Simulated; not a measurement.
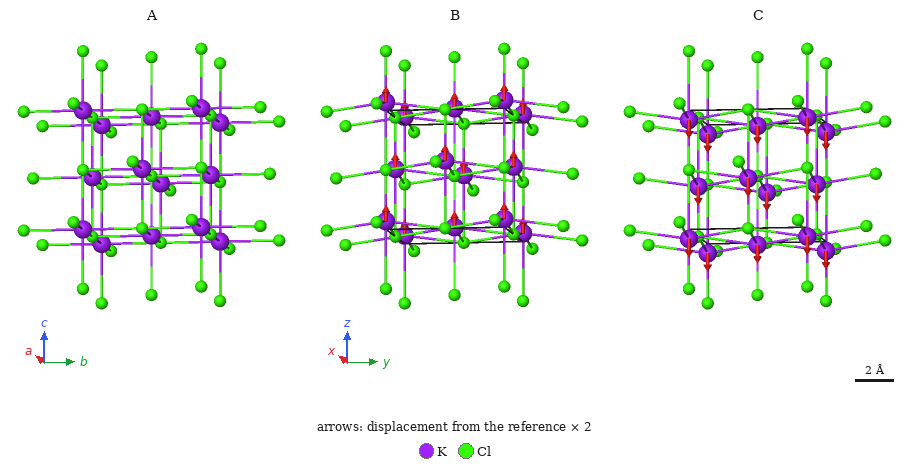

Energy scan for crystalline KCl (Fm-3m), in which the whole K sublattice is shifted rigidly, along Cartesian [0 0 1], all else fixed. Style: ball-and-stick. Shown: the conventional cell (4 times the calculation's cell), along the a axis, with a slight tilt. Red arrows: displacements from the reference. Lengths and directions refer to the drawn axes.

Theory: DFT PBE, scalar-relativistic, plane waves, PAW. Settings: plane-wave cutoff 420 eV; k-point mesh 6 × 6 × 6; occupations gaussian; smearing width 0.05 eV; no spin polarisation. Energies (free energies at the smearing named) are counted from the cell as listed in its source, which wasn't relaxed.

### Rank the frames from lowest to highest energy.

Lowest first: A (the displacement 0.00 Å, 0.0 meV/cell), B (the displacement 0.4375 Å, 163.1 meV/cell), C (the displacement −0.50 Å, 231.1 meV/cell). Over the whole scan: of the computed points the lowest is at the displacement 0.00 Å, 0.0 meV/cell. The curvature at zero is about 1.3 eV/Å² per cell. The well is symmetric. At the highest point the shortest interatomic distance is 2.66 Å, against 3.16 Å in the reference. The distortion takes the space group from Fm-3m to I4mm.

Cost: 9 of the runs behind this (PBE single point; inputs of 2 atoms) took 1.1 to 2.5 s of wall time each (median 2 s), on one thread of Arm Neoverse V2 (where recorded). Some hosts were shared, so the times are rough. The program was a development build.
